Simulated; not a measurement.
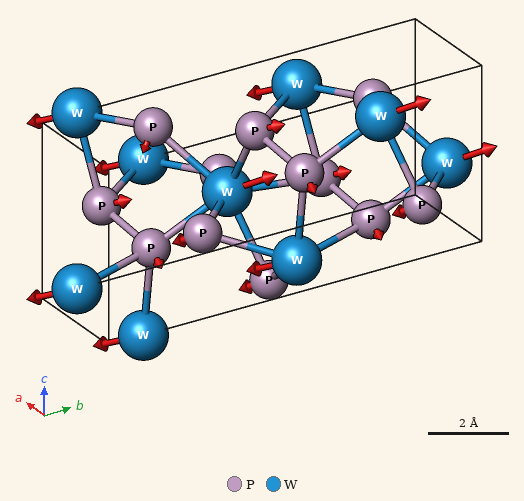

One vibrational mode of crystalline P2W at the zone centre. Displacements are drawn as red arrows; their common scale and sign are arbitrary. Style: ball-and-stick. Shown: the conventional cell (2 times the calculation's cell), from a free direction. Lengths and directions refer to the drawn axes.

All numbers below come from an electronic-structure code, DFT LDA, scalar-relativistic, plane waves, PAW.

Input file:
```yaml
crystal:
  lattice:
    - [1.5670948881, -5.5409345272, 0.0]
    - [1.5670948881, 5.5409345272, 0.0]
    - [0.0, 0.0, 4.9300198165]
  atoms:
    - { symbol: P, position: [0.5701044708, 0.4298955292, 0.1174682806] }
    - { symbol: P, position: [0.4298955292, 0.5701044708, 0.6174682806] }
    - { symbol: P, position: [0.7029775419, 0.2970224581, 0.7994702688] }
    - { symbol: P, position: [0.2970224581, 0.7029775419, 0.2994702688] }
    - { symbol: W, position: [0.9068059079, 0.0931940921, 6.14506e-05] }
    - { symbol: W, position: [0.0931940921, 0.9068059079, 0.5000614506] }
basis:
  ecutwfc: 420
kpoints:
  mp_grid: { grid: [12, 12, 8] }
hamiltonian:
  xc: lda
scf:
  occupations: { method: fermi_dirac, width: 0.15 }
output:
  eigenvalues: true
phonons:
  method: dfpt
  eigenvectors: true
```

Run as
```bash
dft run input.yaml --threads 2 --pin off --max-ram 6144MiB --backend cpu --events-out ev --progress --plain --runs-dir out
```

The frequencies depend somewhat on the k-mesh and the smearing.

Q: What mode is this, and where does it lie in the spectrum?

A: This is the A₁ mode at 176 cm⁻¹, optical level 3 of 15, counted from below, infrared- and Raman-active by symmetry. The kinetic energy is shared as W 94 %, P 6 %. In this calculation the crystal has no gap, so free carriers would screen its infrared response.

A run of the LDA phonon calculation behind this took 5.1 min of wall time on 2 threads of Intel Xeon 6975P-C (Granite Rapids), with a peak memory of 2.9 GiB. The host was shared, so the time is rough. The program was a development build.
